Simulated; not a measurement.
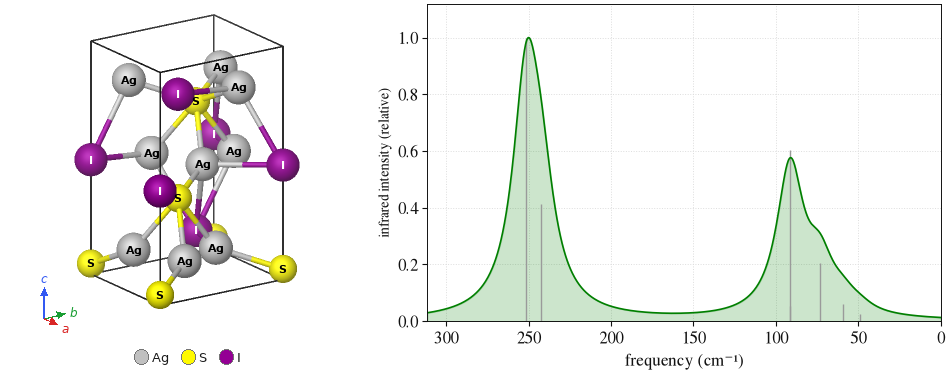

Calculation: perturbation theory at the zone centre of a relaxed insulator, optical modes (intensities summed over a level), dielectric tensors and Born charges, a negative frequency is imaginary, spin-unpolarised plane waves. Level: PBEsol.

periodic directions 3; potentials PAW; wave cutoff 420 eV; k mesh 4×4×4.

The given structure:
```xyz
5
Lattice="3.4031 1.9648 2.7604 -3.4031 1.9648 2.7604 0.0000 -3.9295 2.7604" Properties=species:S:1:pos:R:3 pbc="T T T"
Ag   -1.1421    2.6989    3.9536
Ag   -1.7663   -2.3385    3.9536
Ag    2.9084   -0.3604    3.9536
S     0.0000    0.0000    0.3780
I     0.0000    0.0000    4.0659
```

**Figure.** Infrared spectrum of the zone-centre phonons for Ag₃SI, space group R3 (No. 146). Lines are broadened by Lorentzians of 20 cm⁻¹ full width; the spectrum is scaled to its strongest line. These are zero-field (TO) frequencies; inactive modes don't show. The conventional cell is drawn beside the plot.

The strongest infrared line is at 251.3 cm⁻¹, followed by 91.4 (60 % of it), 242.2 (41 % of it) and 73.2 (21 % of it).

Limits of the calculation: response not fully shown to be converged on the k mesh.

Run time: the PBEsol phonon run behind this took 4.1 min of wall time on 2 threads (processor not recorded). Launch command: `dft run input.yaml --threads 2 --pin off --max-ram 29491MiB --backend cpu --events-out ev --progress --plain --runs-dir out`. The program was a development build.
